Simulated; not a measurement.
In3As3CO (slab)

```cif
data_structure
_symmetry_space_group_name_H-M 'P 1'
_symmetry_Int_Tables_number 1
_cell_length_a 4.3045
_cell_length_b 4.3045
_cell_length_c 28.0579
_cell_angle_alpha 90.000
_cell_angle_beta 90.000
_cell_angle_gamma 120.000
_cell_volume 450.22
loop_
_atom_site_label
_atom_site_type_symbol
_atom_site_fract_x
_atom_site_fract_y
_atom_site_fract_z
_atom_site_occupancy
As1 As 0.00000 0.00000 0.30295 1
In1 In 0.33333 0.66667 0.33426 1
As2 As 0.33333 0.66667 0.42821 1
In2 In 0.66667 0.33333 0.45707 1
As3 As 0.66667 0.33333 0.55575 1
In3 In 0.00000 0.00000 0.58264 1
C1 C 0.00000 0.00000 0.66579 1
O1 O 0.00000 0.00000 0.70669 1
```

Relaxed with some atoms or directions held in place (force components of up to 0.5 eV/Å remain).

Level of theory: DFT PBEsol, scalar-relativistic, plane waves, PAW.

Q: What can the converged valence pseudo-density and electron localisation function tell about the bonding?

A: C–O (1.15 Å): ρ at the midpoint is about 4 e/Å³; the ELF peaks at about 0.85 between the atoms.
In–C (2.33 Å): ρ is about 0.41 e/Å³ halfway; the ELF peaks at about 0.95 in the valence shell of C, 0.8 Å from its nucleus, and is about 0.20 at the midpoint.

Q: Does the calculation make it a metal, or give it a gap?

A: It is gapless in this calculation (a metal or semimetal).

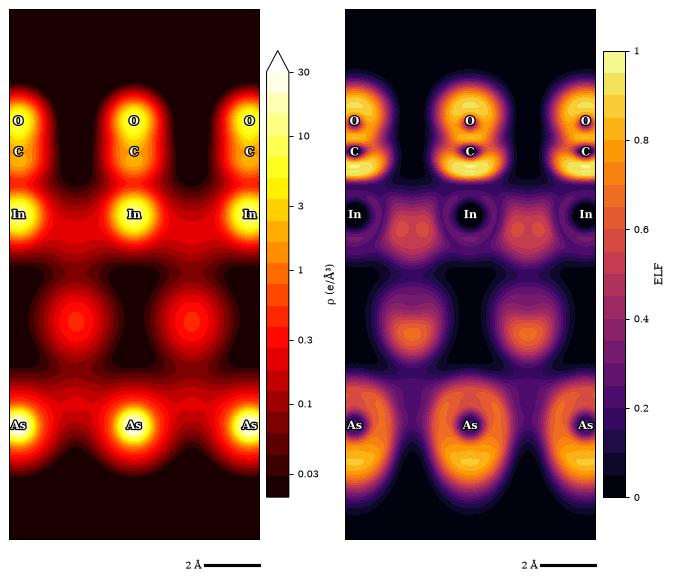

Computed valence pseudo-density and electron localisation function on the (11̄0) plane of the calculation cell, a cut from vacuum to vacuum, in this order. 

In a PAW calculation such maps are meaningful between the atoms, not at the nuclei.

Cost: the PBEsol relaxation behind this (8 atoms in its input) needed 1.7 min (wall time) on 2 threads (processor not recorded). Launch command: `dft run input.yaml --threads 2 --pin off --max-ram 6144MiB --backend cpu --events-out ev --progress --plain --runs-dir out`. The program was a development build.
